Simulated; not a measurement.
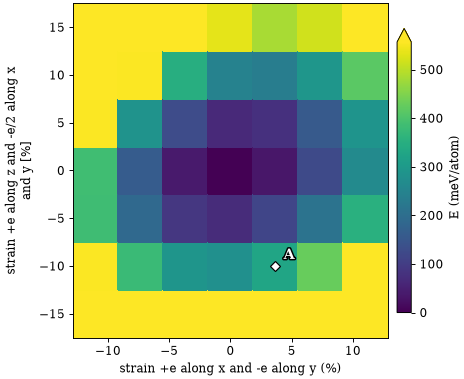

BN (Fmm2, No. 42; 2 atoms in the cell). 
- The energy is mapped over two homogeneous strains (x along [1 0 0], y along [0 1 0], z along [0 0 1] of the conventional cell).
- First axis: strain +e along x and -e along y. Second axis: strain +e along z and -e/2 along x and y.
- Relaxed at each point: the atoms inside the fixed cell.
- Grid: 7 × 7 points.
- Points are written as (first, second).
- All energies are given in meV/atom relative to the lowest grid point.
- The band gap closes in part of the range. The D3 coefficients switch with the coordination numbers inside this range, which puts artificial structure into the map.
- The calculation used an electronic-structure code, DFT LDA+D3(BJ), scalar-relativistic, plane waves, PAW. Settings: cutoff 520 eV, k-mesh 12×12×12, gaussian smearing 0.05 eV, no spin polarisation.

In the figure: one coloured cell a grid point, one colour for all values above the top of the scale, the point A.

Q: Is A at rest? If not, where is it pushed?

A: A, at (3.7 %, −10 %), is not a stationary point. The computed force is 21 meV/atom for each 1 % towards smaller values of the first coordinate and 57 meV/atom for each 1 % towards larger values of the second coordinate.

PAW datasets: the set soft_1.

Time and hardware: the run behind this (2 atoms in its input) took 11 min on one thread of Intel Xeon 6975P-C (Granite Rapids). Launch command: `dft run input.yaml --threads 1 --pin off --max-ram 2048MiB --backend cpu --events-out ev --progress --plain --runs-dir out`. The host was shared, so the time is rough. The program was a development build.
